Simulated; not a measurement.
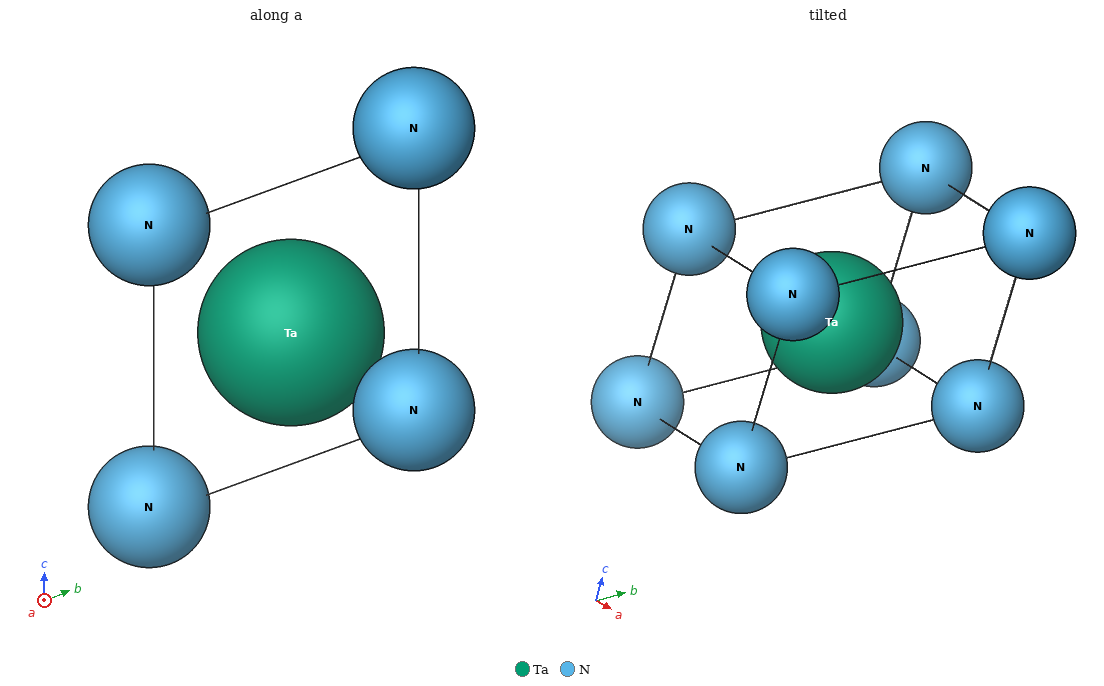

Spheres-only representation of a periodic structure, projected along the a axis and slightly off an axis. The edges of the simulation cell are marked.

The input:
```yaml
crystal:
  lattice:
    - [0.01429424, 2.08898551, 2.12167051]
    - [2.12140903, 0.01455572, 2.12140903]
    - [2.12167051, 2.08898551, 0.01429424]
  atoms:
    - { symbol: Ta, position: [0.4672247664, 0.5179102962, 0.4672247664] }
    - { symbol: "N", position: [0.0327752336, -0.0179102962, 0.0327752336] }
basis:
  ecutwfc: 420
kpoints:
  mp_grid: { grid: [16, 16, 16] }
hamiltonian:
  xc: pbesol
scf:
  occupations: { method: gaussian, width: 0.1 }
output:
  forces: true
  stress: true
  eigenvalues: true
```
Run as:
```sh
dft run input.yaml --threads 1 --pin off --max-ram 1331MiB --backend cpu --events-out ev --progress --plain --runs-dir out
```

Calculation details: DFT PBEsol, scalar-relativistic, plane waves, PAW; E_cut = 420 eV, the zone sampled with 16×16×16 points, Gaussian smearing of 0.1 eV, no spin polarisation.

What is the band gap, if any?

No gap: in this calculation bands cross the Fermi level.

What is the pressure at this volume?

The computed pressure is 78.1 GPa (compressed: it would expand). The stress isn't hydrostatic: its largest component is 131.0 GPa in size.

The structure was taken from a structure as deposited in the Crystallography Open Database. The cell was then strained or its atoms displaced on purpose. It went into a calculation with the program.

At this level of theory the cell isn't at rest (compressed, at 78 GPa and force components up to 6.4 eV/Å), so its distances can differ from those at equilibrium, the more so the softer the solid.

Timing: the PBEsol single point behind this (2 atoms in its input) took 49 s on one thread (processor not recorded). The program was a development build.
